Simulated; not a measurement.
# Al16H2Se (slab): what the fields show

Input file:

```
crystal:
  lattice:
    - [5.714302768, 0.0, 0.0]
    - [0.0, 5.714302768, 0.0]
    - [0.0, 0.0, 25.7477333555]
  atoms:
    - { symbol: Al, position: [0.25, 0.25, 0.3107069617] }
    - { symbol: Al, position: [0.25, 0.75, 0.3107069617] }
    - { symbol: Al, position: [0.75, 0.25, 0.3107069617] }
    - { symbol: Al, position: [0.75, 0.75, 0.3107069617] }
    - { symbol: Al, position: [0.5, 0.5, 0.3891725528] }
    - { symbol: Al, position: [0.5, 0.0, 0.3891725528] }
    - { symbol: Al, position: [0.0, 0.5, 0.3891725528] }
    - { symbol: Al, position: [0.0, 0.0, 0.3891725528] }
    - { symbol: Al, position: [0.75, 0.75, 0.4693197566] }
    - { symbol: Al, position: [0.75, 0.25, 0.4693197566] }
    - { symbol: Al, position: [0.25, 0.75, 0.4693197566] }
    - { symbol: Al, position: [0.25, 0.25, 0.4693197566] }
    - { symbol: Al, position: [0.0, 0.0, 0.5461344988] }
    - { symbol: Al, position: [0.0, 0.5, 0.5461344988] }
    - { symbol: Al, position: [0.5, 0.0, 0.5461344988] }
    - { symbol: Al, position: [0.5, 0.5, 0.5461344988] }
    - { symbol: Se, position: [-0.0935590513, 0.0483185287, 0.7004665305] }
    - { symbol: H, position: [-0.1116224668, -0.2156564471, 0.7110732894] }
    - { symbol: H, position: [0.0, 0.0, 0.6455607266] }
basis:
  ecutwfc: 420
kpoints:
  mp_grid: { grid: [3, 3, 1] }
hamiltonian:
  xc: pbe
scf:
  occupations: { method: gaussian, width: 0.1 }
output:
  forces: true
  eigenvalues: true
  write_density: true
  write_potential: true
  elf: true
  volumetric_format: npy
relax:
  adjacent_minimum: "off"
  f_tol: 0.04
  max_steps: 100
  constraints: [{ sites: [0, 1, 2, 3, 4, 5, 6, 7] }]
efield:
  axis: 3
  dipole_correction: true
  ramp_width: 0.04
```

Command:

```sh
dft run input.yaml --threads 2 --pin off --max-ram 5120MiB --backend cpu --events-out ev --progress --plain --runs-dir out
```

The fields are those of the relaxed geometry.

The calculation used DFT PBE, scalar-relativistic, plane waves, PAW.

In a PAW calculation such maps are meaningful between the atoms, not at the nuclei.

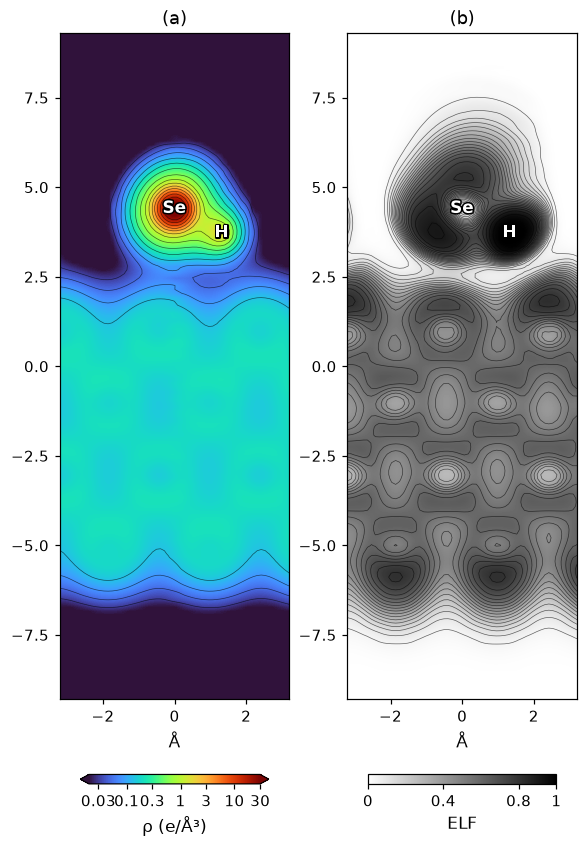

Figure 1. (a) valence pseudo-density; (b) electron localisation function on the (010) plane of the calculation cell, a cut from vacuum to vacuum.

Describe what can be read from this map.

Answer. The section cuts through Se and H sites.
Atoms just off the plane (Al, 0.7 Å away) can leave unmarked features too.
Se–H (1.49 Å): ρ at the midpoint is about 1.5 e/Å³; the ELF climbs to about 1 towards the hydrogen, as it does in any bond to H (a covalent bond by its length).
The density dies away to nearly zero in the vacuum.
The ELF also peaks beside Se, away from the bonds: lone-pair regions.

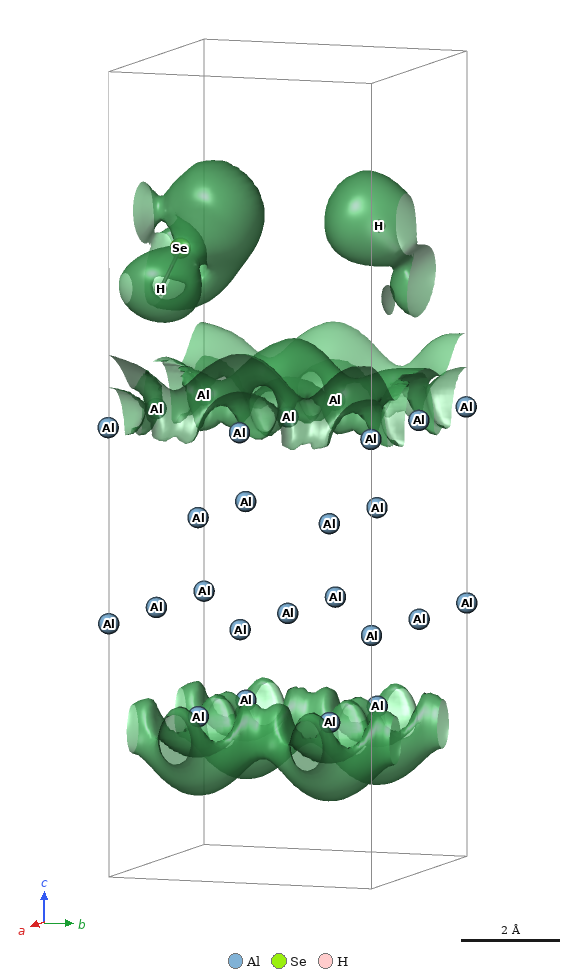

Figure 2. Isosurface of the ELF at 0.7 (green), seen slightly off an axis. Core shells and regions of very low density are left out. Sticks mark near contacts.

Where are the electrons localised?

Answer. At this value the surface marks out one joined region spread over several atoms (H, Se), in which their bonds and any lone pairs are merged and sheets that run through the cell in two directions, counted in one cell of 19 atoms. Counts are for one cell; the picture repeats the cell along the surface. Profiles from the grid: Se–H (1.48 Å): the ELF climbs to about 1 towards the hydrogen; an ordinary covalent bond to hydrogen. Al–Al (2.81 Å): the ELF peaks at about 0.65 between the atoms.

Metal or insulator at this level of theory?

Answer. It has no gap at the Fermi level at this level of theory.

Time and hardware: the PBE relaxation behind this (19 atoms in its input) took 5.6 min of wall time on 2 threads of Arm Neoverse V1, with a peak memory of 0.99 GiB. The host was shared, so the time is rough. The program was a development build.
